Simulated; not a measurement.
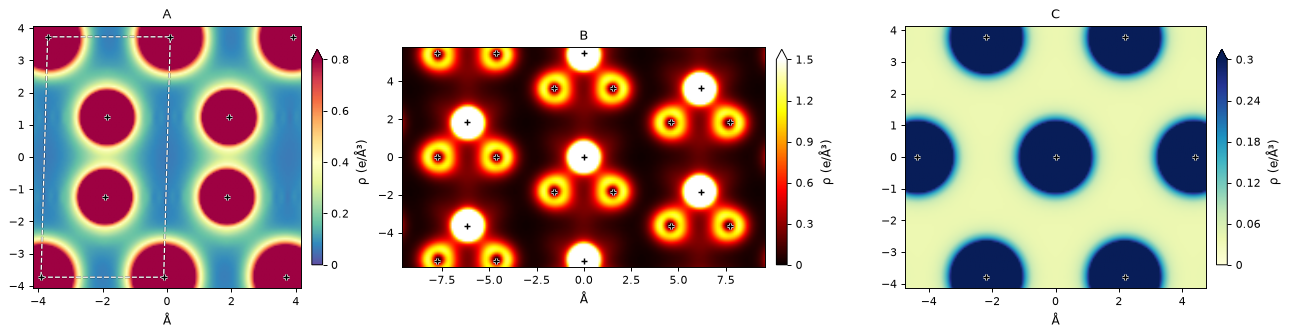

The valence pseudo-density of 3 systems, each on a plane through atoms (crosses mark nuclei in the plane).

These are results of DFT, LDA, PAW with the program's default frozen-core files, scalar-relativistic, not measurements.

System 1: Sr, the (111) plane of the conventional cell. Space group Fm-3m.

```cif
data_structure
_symmetry_space_group_name_H-M 'P 1'
_symmetry_Int_Tables_number 1
_cell_length_a 6.2040
_cell_length_b 6.2040
_cell_length_c 6.2040
_cell_angle_alpha 90.000
_cell_angle_beta 90.000
_cell_angle_gamma 90.000
_cell_volume 238.79
loop_
_atom_site_label
_atom_site_type_symbol
_atom_site_fract_x
_atom_site_fract_y
_atom_site_fract_z
_atom_site_occupancy
Sr1 Sr 0.00000 0.00000 0.00000 1
Sr2 Sr 0.50000 0.50000 0.00000 1
Sr3 Sr 0.50000 0.00000 0.50000 1
Sr4 Sr 0.00000 0.50000 0.50000 1
```

System 2: WS₂, the (110) plane of the conventional cell. Space group R3m; not relaxed (largest force 0.6 eV/Å); computed pressure about −4 GPa in this cell.

System 3: LaCu₂, the (011̄) plane of the conventional cell. Space group P-1; changed on purpose from its base cell (equal xy, yz and zx shear strains of -2 %, PAW files); computed pressure about −6 GPa in this cell; computed without spin polarisation.

```
La Cu
1.0
     0.03807    0.03807   -3.80700
     2.13536    3.74202   -0.05937
     4.34600   -0.04346   -0.04346
La Cu
1 2
Direct
  0.00000 0.00000 0.00000
  0.50000 0.66667 0.66667
  0.50000 0.33333 0.33333
```

Question: Match each panel to its system.

Answer: Panel A is system 3, LaCu₂: the plane holds La and Cu. Cu–Cu (2.49 Å): the density is about 0.31 e/Å³ at the midpoint. Panel B is system 2, WS₂: the plane holds W and S. W–S (2.39 Å): the density is about 0.65 e/Å³ at the midpoint. Panel C is system 1, Sr: the plane holds Sr. Sr–Sr (4.39 Å): the density is about 0.04 e/Å³ at the midpoint.

Cost: 3 timed runs behind this needed 1.9 to 63 s of wall time each, on one thread of Intel Xeon Platinum 8488C (Sapphire Rapids). Launch command of the longest: `dft run input.yaml --threads 1 --pin off --max-ram 4096MiB --backend cpu --events-out ev --progress --plain --runs-dir out`. The hosts were shared, so the times are rough. The program was a development build.
